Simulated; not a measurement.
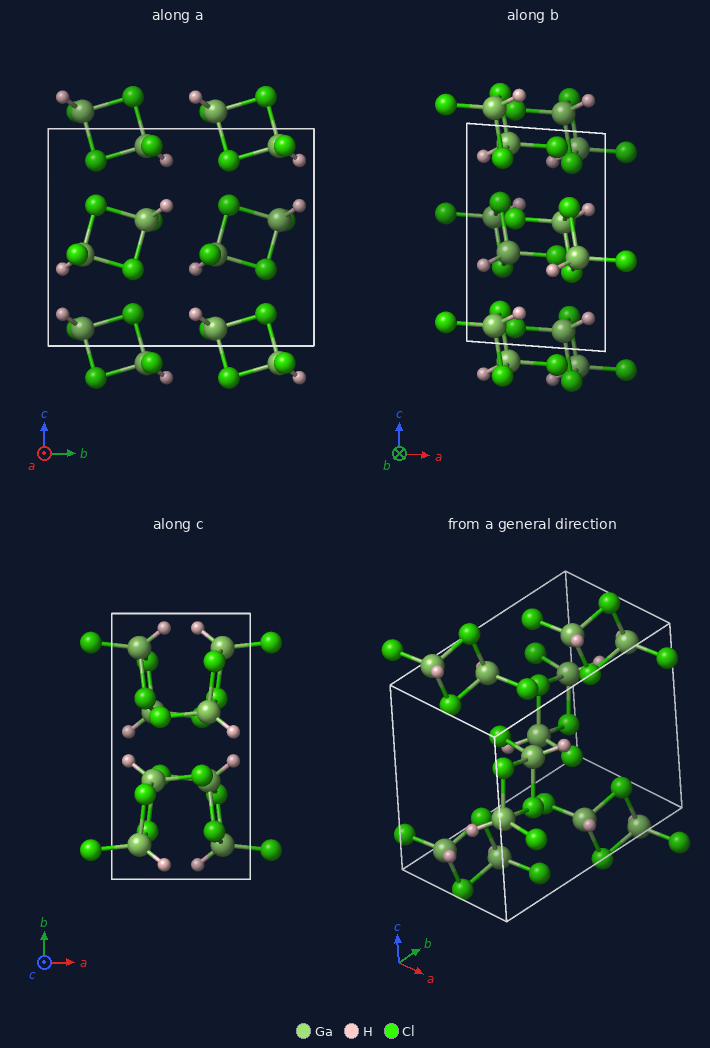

Shown here is a ball-and-stick view of the crystal, taken along the a axis, along the b axis, along the c axis and from a general direction. The conventional unit cell is outlined; an atom on or near a face, edge or corner is repeated at each equivalent position. Finite groups of bonded atoms are drawn whole.

Size of the cell: a = 6.14 Å, b = 11.77 Å, c = 9.65 Å, α = 90.00°, β = 94.29°, γ = 90.00°.

Bonds are drawn for Cl–Ga up to 2.83 Å, Ga–H up to 1.91 Å (cut-off distances).

The composition is GaHCl$_{2}$.

### State the lattice type.

Base-centred monoclinic.

### What does the coordination shell of Ga look like?

Three Cl and one H in a distorted tetrahedral arrangement (about 2.2 to 2.3 Å to Cl, 1.5 Å to H).

### What lies around H?

Each H has one Ga at about 1.5 Å.

### What kind of network do the bonds form?

The bonds build separate Ga2H2Cl4 groups.

The initial geometry was a structure listed in the Materials Project. Earlier steps of the study may have refined or changed the cell and positions. It went into a calculation with the program.

The run behind this (16 atoms in its input) took 36 s (wall time) on one NVIDIA H100 GPU, with 2 threads of AMD EPYC 7R13 (Zen 3). The host was shared with other jobs. The program was a development build.
